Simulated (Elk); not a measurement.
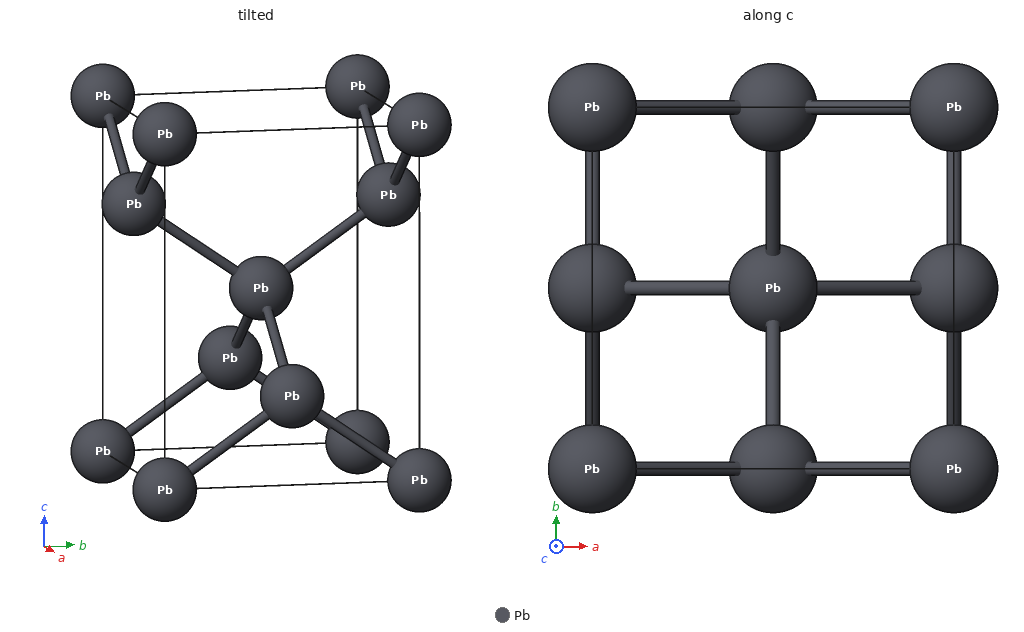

Shown here is a ball-and-stick view of the crystal, taken slightly off an axis and along the c axis. The conventional unit cell is outlined; an atom on or near a face, edge or corner is repeated at each equivalent position.

Treated as bonds: Pb–Pb up to 3.30 Å (cut-off distances).

How many atoms are there in one cell?

Answer. 4 (lead), counting shared atoms by their share.

To which lattice type does it belong?

Answer. Body-centred tetragonal.

Which of the 230 space groups is it?

Answer. I4_1/amd (No. 141), with Pb on 4a.

Describe the connectivity.

Answer. The bonds build a three-dimensional framework.

Its origin is a structure listed in the Materials Project. The cell was then strained or its atoms displaced on purpose. Elk was used for an electronic-structure calculation on it.

Cost: the Elk run behind this (2 atoms in its input) needed 60 s (wall time) on one thread of Arm Neoverse N1. Command: `OMP_NUM_THREADS=1 elk`. The host was shared with other jobs.
